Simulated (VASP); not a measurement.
**Run report: ScAg, efg calculation**

ScAg (2 atoms in the cell), computed with Kohn-Sham DFT of a periodic cell, LDA, VASP PAW LDA potentials, recommended, no spin polarisation (VASP 6.6.1).

The structure derives from an entry of the Crystallography Open Database. It belongs to a series of runs on one base structure; here: functional lda, PAW files.

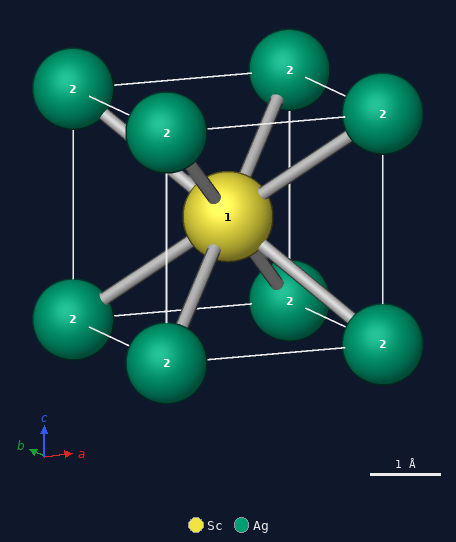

Figure 1. The structure (ball-and-stick view of the cell of the calculation, seen slightly off an axis; atoms are numbered from 1 in the order of the input).

Summary:

```tsv
quantity	value
outcome	converged
space group (tolerance 0.01 Å)	Pm-3m (221)
electrons treated	22
free energy	−11.0951 eV
Fermi energy of the self-consistent step	6.161 eV
gap on the k-point mesh	none (metallic)
pressure	−5.51 GPa
largest force (length of the vector)	under 0.001 eV/Å
hardware	1 thread of Intel Xeon (Emerald Rapids), 360 GiB of memory available, shared host
wall time	30 s
peak memory	0.18 GiB
```

Points of doubt noted for this run: lda forms differ. The cell is under a tension of 5.5 GPa at this level, so it is not at its equilibrium volume.

INCAR:
```
ALGO = Normal
EDIFF = 1E-8
ENCUT = 520
ISIF = 2
ISMEAR = -1
LASPH = T
LCHARG = F
LEFG = T
LREAL = F
LWAVE = F
NBANDS = 18
NELM = 80
PREC = Accurate
SIGMA = 0.03
```

KPOINTS:
```
k-points
0
Gamma
  12 12 12
```

POSCAR:
```
ScAg
1.0
    3.4120000000      0.0000000000      0.0000000000
    0.0000000000      3.4120000000      0.0000000000
    0.0000000000      0.0000000000      3.4120000000
Sc Ag
1 1
Direct
    0.5000000000      0.5000000000      0.5000000000
    0.0000000000      0.0000000000      0.0000000000
```

Launch command:
```bash
cat potpaw_LDA.64/Sc_sv/POTCAR potpaw_LDA.64/Ag/POTCAR > POTCAR
mpirun -np 1 vasp_std > vasp.out
```

OSZICAR:
```
N       E                     dE             d eps       ncg     rms          rms(c)
DAV:   1     0.214883165725E+03    0.21488E+03   -0.11133E+04  3072   0.131E+03
DAV:   2    -0.369946083610E+01   -0.21858E+03   -0.21297E+03  3088   0.390E+02
DAV:   3    -0.124877740466E+02   -0.87883E+01   -0.85611E+01  4142   0.961E+01
DAV:   4    -0.126363803114E+02   -0.14861E+00   -0.14814E+00  4362   0.125E+01
DAV:   5    -0.126392282641E+02   -0.28480E-02   -0.28477E-02  3964   0.127E+00    0.788E+00
DAV:   6    -0.112501569495E+02    0.13891E+01   -0.31858E+00  4228   0.194E+01    0.274E+00
DAV:   7    -0.111143996442E+02    0.13576E+00   -0.52049E-01  4384   0.720E+00    0.125E+00
DAV:   8    -0.111009828513E+02    0.13417E-01   -0.28485E-02  4578   0.228E+00    0.932E-01
DAV:   9    -0.110952522551E+02    0.57306E-02   -0.68517E-03  3192   0.913E-01    0.115E-01
DAV:  10    -0.110951302913E+02    0.12196E-03   -0.10914E-03  4032   0.425E-01    0.361E-02
DAV:  11    -0.110951183362E+02    0.11955E-04   -0.92574E-05  4418   0.104E-01    0.418E-03
DAV:  12    -0.110951182813E+02    0.54961E-07   -0.20349E-06  4550   0.162E-02    0.365E-03
DAV:  13    -0.110951182745E+02    0.67434E-08   -0.18802E-07  4426   0.396E-03    0.924E-04
DAV:  14    -0.110951182714E+02    0.30973E-08   -0.12515E-08  1746   0.109E-03
   1 F= -.11095118E+02 E0= -.11093830E+02  d E =-.257695E-02
```

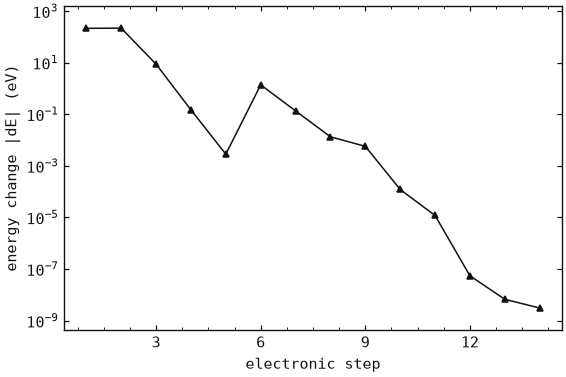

Figure 2. Convergence of the self-consistent field: energy change |dE| against the electronic step. It takes 14 electronic steps. The density is held fixed in the first few steps, and dE rises again when its update begins.

Parts of OUTCAR:
```
EDIFF = 1E-8
   ENCUT = 520
   ISIF = 2
   ISMEAR = -1
   LASPH = T
   LREAL = F
   NELM = 80
   PREC = Accurate

 ion  position               nearest neighbor table
   1  0.500  0.500  0.500-   2 2.95   2 2.95   2 2.95   2 2.95   2 2.95   2 2.95   2 2.95   2 2.95

   2  0.000  0.000  0.000-   1 2.95   1 2.95   1 2.95   1 2.95   1 2.95   1 2.95   1 2.95   1 2.95

  LATTYP: Found a simple cubic cell.
 ALAT       =     3.4120000000

  Lattice vectors:

 A1 = (   3.4120000000,   0.0000000000,   0.0000000000)
 A2 = (   0.0000000000,   3.4120000000,   0.0000000000)
 A3 = (   0.0000000000,   0.0000000000,   3.4120000000)

Analysis of symmetry for initial positions (statically):
=====================================================================
 Subroutine PRICEL returns:
 Original cell was already a primitive cell.

 Routine SETGRP: Setting up the symmetry group for a
 simple cubic supercell.

 Subroutine GETGRP returns: Found 48 space group operations
 (whereof 48 operations were pure point group operations)
 out of a pool of 48 trial point group operations.

The static configuration has the point symmetry O_h .

Analysis of symmetry for dynamics (positions and initial velocities):
=====================================================================
 Subroutine PRICEL returns:
 Original cell was already a primitive cell.

 Routine SETGRP: Setting up the symmetry group for a
 simple cubic supercell.

 Subroutine GETGRP returns: Found 48 space group operations
 (whereof 48 operations were pure point group operations)
 out of a pool of 48 trial point group operations.

The dynamic configuration has the point symmetry O_h .

 Subroutine INISYM returns: Found 48 space group operations
 (whereof 48 operations are pure point group operations),
 and found     1 'primitive' translations

----------------------------------------------------------------------------------------

                                     Primitive cell

  volume of cell :      39.7216

  direct lattice vectors                    reciprocal lattice vectors
     3.412000000  0.000000000  0.000000000     0.293083236  0.000000000  0.000000000
     0.000000000  3.412000000  0.000000000     0.000000000  0.293083236  0.000000000
     0.000000000  0.000000000  3.412000000     0.000000000  0.000000000  0.293083236

  length of vectors
     3.412000000  3.412000000  3.412000000     0.293083236  0.293083236  0.293083236

  position of ions in fractional coordinates (direct lattice)
     0.500000000  0.500000000  0.500000000
     0.000000000  0.000000000  0.000000000

  ion indices of the primitive-cell ions
   primitive index   ion index
                 1           1
                 2           2

----------------------------------------------------------------------------------------

 KPOINTS: k-points

Automatic generation of k-mesh.
 Grid dimensions read from file:
 generate k-points for:   12   12   12

 Generating k-lattice:

  Cartesian coordinates                     Fractional coordinates (reciprocal lattice)
     0.024423603  0.000000000  0.000000000     0.083333333  0.000000000  0.000000000
     0.000000000  0.024423603  0.000000000     0.000000000  0.083333333  0.000000000
     0.000000000  0.000000000  0.024423603     0.000000000  0.000000000  0.083333333

  Length of vectors
     0.024423603  0.024423603  0.024423603

  Shift w.r.t. Gamma in fractional coordinates (k-lattice)
     0.000000000  0.000000000  0.000000000

 Subroutine IBZKPT returns following result:
 ===========================================

 Found     84 irreducible k-points:

 Following reciprocal coordinates:
            Coordinates               Weight
  0.000000  0.000000  0.000000      1.000000
  0.083333  0.000000  0.000000      6.000000
  0.166667  0.000000  0.000000      6.000000
  0.250000  0.000000  0.000000      6.000000
  0.333333  0.000000  0.000000      6.000000
  0.416667  0.000000  0.000000      6.000000
  0.500000  0.000000  0.000000      3.000000
  0.083333  0.083333  0.000000     12.000000
  0.166667  0.083333  0.000000     24.000000
  0.250000  0.083333  0.000000     24.000000
  0.333333  0.083333  0.000000     24.000000
  0.416667  0.083333  0.000000     24.000000
  0.500000  0.083333  0.000000     12.000000
  0.166667  0.166667  0.000000     12.000000
  0.250000  0.166667  0.000000     24.000000
  0.333333  0.166667  0.000000     24.000000
  0.416667  0.166667  0.000000     24.000000
  0.500000  0.166667  0.000000     12.000000
  0.250000  0.250000  0.000000     12.000000
  0.333333  0.250000  0.000000     24.000000
  0.416667  0.250000  0.000000     24.000000
  0.500000  0.250000  0.000000     12.000000
  0.333333  0.333333  0.000000     12.000000
  0.416667  0.333333  0.000000     24.000000
 [... further k-points ...]
   k-points           NKPTS =     84   k-points in BZ     NKDIM =     84   number of bands    NBANDS=     18
   number of dos      NEDOS =    301   number of ions     NIONS =      2
   total plane-waves  NPLWV =  21952
   dimension x,y,z NGX =    28 NGY =   28 NGZ =   28
   dimension x,y,z NGXF=    56 NGYF=   56 NGZF=   56
   ions per type =               1   1
   NGX,Y,Z   is equivalent  to a cutoff of  13.64, 13.64, 13.64 a.u.
   NGXF,Y,Z  is equivalent  to a cutoff of  27.29, 27.29, 27.29 a.u.
 SYSTEM =  unknown system
   PREC   = accura    normal or accurate (medium, high low for compatibility)
   ISTART =      0    job   : 0-new  1-cont  2-samecut
   ICHARG =      2    charge: 1-file 2-atom 10-const
   ISPIN  =      1    spin polarized calculation?
   LNONCOLLINEAR =      F non collinear calculations
   LSORBIT =      F    spin-orbit coupling
   LASPH  =      T    aspherical Exc in radial PAW
   ENCUT  =  520.0 eV  38.22 Ry    6.18 a.u.   6.34  6.34  6.34*2*pi/ulx,y,z
   NELM   =     80;   NELMIN=  2; NELMDL= -5     # of ELM steps
   EDIFF  = 0.1E-07   stopping-criterion for ELM
   LREAL  =      F    real-space projection
   EDIFFG = 0.1E-06   stopping-criterion for IOM
   NSW    =      0    number of steps for IOM
   IBRION =     -1    ionic relax: 0-MD 1-quasi-New 2-CG
   NFREE  =      0    steps in history (QN), initial steepest desc. (CG)
   ISIF   =      2    stress and relaxation
   ISYM   =      2    0-nonsym 1-usesym 2-fastsym
   POTIM  = 0.5000    time-step for ionic-motion
   TEBEG  =    0.0;   TEEND  =   0.0 temperature during run
   PSTRESS=    0.0 pullay stress
   NELECT =      22.0000    total number of electrons
   NUPDOWN=      -1.0000    fix difference up-down
   EMIN   =  10.00;   EMAX   =-10.00  energy-range for DOS
   EFERMI =   0.00;   METHOD = LEGACY
   ISMEAR =    -1;   SIGMA  =   0.03  broadening in eV -4-tet -1-fermi 0-gaus
   EFERMI_NEDOS =   21; number of points for ismear=-14 and -15
   IALGO  =     38    algorithm
   IMIX   =      4    mixing-type and parameters
     AMIX     =   0.40;   BMIX     =  1.00
     AMIX_MAG =   1.60;   BMIX_MAG =  1.00
  volume/ion in A,a.u.               =      19.86       134.03
  Fermi-wavevector in a.u.,A,eV,Ry     =   1.344436  2.540615 24.592630  1.807507
  Thomas-Fermi vector in A             =   2.472429
   LORBIT       =      0    0 simple, 1 ext, 2 COOP (PROOUT), +10 PAW based schemes
   GGA     = CA    functional components
   LHFCALC =     F    Hartree Fock is set to
   AEXX    =    0.0000 exact exchange contribution
   IVDW    =     0    specifies the selected vdW correction
   LEPSILON=     F    determine dielectric tensor
   LRPA    =     F    only Hartree local field effects (RPA)
 non-spin polarized calculation
  energy-cutoff  :      520.00
  volume of cell :       39.72
 maximum number of plane-waves:      1085
 NGX is ok and might be reduce to    28
   NGX = 13   NGY = 13   NGZ = 13

 number of electron      22.0000001 magnetization

 Free energy of the ion-electron system (eV)
  ---------------------------------------------------
  ext. energy  EPLUGINS =         0.00000000
  ---------------------------------------------------
  free energy    TOTEN  =       -11.09511827 eV

  energy without entropy =      -11.09254132  energy(sigma->0) =      -11.09382980

 E-fermi :   6.1607     XC(G=0): -11.4080     alpha+bet :-12.1334

 val. band max:        6.0853149618   @ k =   0.3333   0.3333   0.2500
 cond. band min:       6.1713527894   @ k =   0.4167   0.4167   0.0833
 fundamental gap:      0.0860378275
 Fermi energy:         6.1606896847

 k-point     1 :       0.0000    0.0000    0.0000
  band No.  band energies     occupation
      1     -43.3173      2.00000
      2     -22.2052      2.00000
      3     -22.2052      2.00000
      4     -22.2052      2.00000
      5      -0.6827      2.00000
      6       0.4344      2.00000
      7       0.4344      2.00000
      8       1.4373      2.00000
      9       1.4373      2.00000
     10       1.4373      2.00000
     11       6.6531      0.00000
     12       6.6531      0.00000
     13       8.7863      0.00000
     14       8.7863      0.00000
     15       8.7863      0.00000
     16      12.4798      0.00000
     17      12.4798      0.00000
     18      12.4798      0.00000

 k-point     2 :       0.0833    0.0000    0.0000
  band No.  band energies     occupation
      1     -43.3164      2.00000
      2     -22.2154      2.00000
      3     -22.2045      2.00000
      4     -22.2045      2.00000
      5      -0.5762      2.00000
      6       0.4547      2.00000
      7       0.4799      2.00000
      8       1.4225      2.00000
      9       1.4225      2.00000
     10       1.4453      2.00000
     11       6.6239      0.00000
     12       6.6518      0.00000
     13       8.6198      0.00000
     14       8.6198      0.00000
     15       8.7703      0.00000
     16      11.9729      0.00000
     17      12.7709      0.00000
     18      12.7709      0.00000

 k-point     3 :       0.1667    0.0000    0.0000
  band No.  band energies     occupation
      1     -43.3141      2.00000
      2     -22.2433      2.00000
      3     -22.2026      2.00000
      4     -22.2026      2.00000
      5      -0.2711      2.00000
      6       0.5114      2.00000
      7       0.6178      2.00000
      8       1.3824      2.00000
      9       1.3824      2.00000
     10       1.4673      2.00000
     11       6.5425      0.00001
     12       6.5902      0.00000
     13       8.2437      0.00000
     14       8.2437      0.00000
     15       8.7263      0.00000
     16      10.9364      0.00000
     17      13.5209      0.00000
     18      13.5209      0.00000

 k-point     4 :       0.2500    0.0000    0.0000
  band No.  band energies     occupation
      1     -43.3109      2.00000
      2     -22.2811      2.00000
      3     -22.2000      2.00000
      4     -22.2000      2.00000
      5       0.1617      2.00000
      6       0.5916      2.00000
      7       0.8805      2.00000
      8       1.3287      2.00000
      9       1.3287      2.00000
     10       1.4977      2.00000
     11       6.2809      0.03570
     12       6.4278      0.00027
     13       7.8385      0.00000
     14       7.8385      0.00000
     15       8.6659      0.00000
     16      10.0366      0.00000
     17      14.5490      0.00000
     18      14.5490      0.00000

 k-point     5 :       0.3333    0.0000    0.0000
  band No.  band energies     occupation
      1     -43.3078      2.00000
      2     -22.3187      2.00000
      3     -22.1974      2.00000
      4     -22.1974      2.00000
      5       0.5253      2.00000
      6       0.6752      2.00000
      7       1.2759      2.00000
      8       1.2759      2.00000
      9       1.4069      2.00000
     10       1.5286      2.00000
     11       5.5435      2.00000
     12       6.3087      0.01431
     13       7.5051      0.00000
     14       7.5051      0.00000
     15       8.6052      0.00000
     16       9.6137      0.00000
     17      15.7491      0.00000
     18      15.7491      0.00000

 [... the levels of 18 k-points are left out ...]

 k-point    24 :       0.4167    0.3333    0.0000
  band No.  band energies     occupation
      1     -43.2966      2.00000
      2     -22.3294      2.00000
      3     -22.2999      2.00000
      4     -22.1849      2.00000
      5       0.5022      2.00000
      6       0.6596      2.00000
      7       1.0859      2.00000
      8       1.1641      2.00000
      9       1.6276      2.00000
     10       3.4591      2.00000
     11       5.4661      2.00000
     12       6.5874      0.00000
     13       7.1191      0.00000
     14       8.0742      0.00000
     15       8.4523      0.00000
     16       9.5371      0.00000
     17      12.4628      0.00000
     18      14.1084      0.00000

 [... further k-points ...]

------------------------ aborting loop because EDIFF is reached ----------------------------------------

  FORCE on cell =-STRESS in cart. coord.  units (eV):
  Direction    XX          YY          ZZ          XY          YZ          ZX
  --------------------------------------------------------------------------------------
  -------------------------------------------------------------------------------------
  Total       -1.3651782     -1.3651782     -1.3651782     -0.0000000     -0.0000000      0.0000000
  in kB      -55.0646450    -55.0646450    -55.0646450     -0.0000000     -0.0000000      0.0000000
  external PRESSURE =     -55.0646450 kB  Pullay stress =       0.0000000 kB

 VOLUME and BASIS-vectors are now :
 -----------------------------------------------------------------------------
  energy-cutoff  :      520.00
  volume of cell :       39.72
      direct lattice vectors                 reciprocal lattice vectors
     3.412000000  0.000000000  0.000000000     0.293083236  0.000000000  0.000000000
     0.000000000  3.412000000  0.000000000     0.000000000  0.293083236  0.000000000
     0.000000000  0.000000000  3.412000000     0.000000000  0.000000000  0.293083236

 POSITION                                       TOTAL-FORCE (eV/Angst)
 -----------------------------------------------------------------------------------
      1.70600      1.70600      1.70600         0.000000      0.000000      0.000000
      0.00000      0.00000      0.00000         0.000000      0.000000      0.000000
 -----------------------------------------------------------------------------------
    total drift:                                0.000000      0.000000      0.000000

  FREE ENERGIE OF THE ION-ELECTRON SYSTEM (eV)
  ---------------------------------------------------
  free  energy   TOTEN  =       -11.0951182714 eV

  energy  without entropy=      -11.0925413192  energy(sigma->0) =      -11.09382980

 Electric field gradients (V/A^2)
---------------------------------------------------------------------
 ion       V_xx      V_yy      V_zz      V_xy      V_xz      V_yz
---------------------------------------------------------------------
   1      -0.000    -0.000    -0.000     0.000     0.000     0.000
   2      -0.000    -0.000    -0.000     0.000    -0.000     0.000
---------------------------------------------------------------------

 Electric field gradients after diagonalization (V/A^2)
 (convention: |V_zz| > |V_xx| > |V_yy|)
----------------------------------------------------------------------
 ion       V_xx      V_yy      V_zz     asymmetry (V_yy - V_xx)/ V_zz
----------------------------------------------------------------------
   1      -0.000    -0.000    -0.000      -0.310
   2      -0.000    -0.000    -0.000      -0.511
----------------------------------------------------------------------

           NMR quadrupolar parameters

 Cq : quadrupolar parameter    Cq=e*Q*V_zz/h
 eta: asymmetry parameters     (V_yy - V_xx)/ V_zz
 Q  : nuclear electric quadrupole moment in mb (millibarn)
----------------------------------------------------------------------
 ion       Cq(MHz)       eta       Q (mb)
----------------------------------------------------------------------
   1      -0.000      -0.310       1.000
   2      -0.000      -0.511       1.000
----------------------------------------------------------------------
```

CONTCAR:
```
ScAg
   1.00000000000000
     3.4119999999999999    0.0000000000000000    0.0000000000000000
     0.0000000000000000    3.4119999999999999    0.0000000000000000
     0.0000000000000000    0.0000000000000000    3.4119999999999999
  Sc              Ag
     1     1
Direct
     0.5000000000000000    0.5000000000000000    0.5000000000000000
     0.0000000000000000    0.0000000000000000    0.0000000000000000

  0.00000000E+00  0.00000000E+00  0.00000000E+00
  0.00000000E+00  0.00000000E+00  0.00000000E+00
```
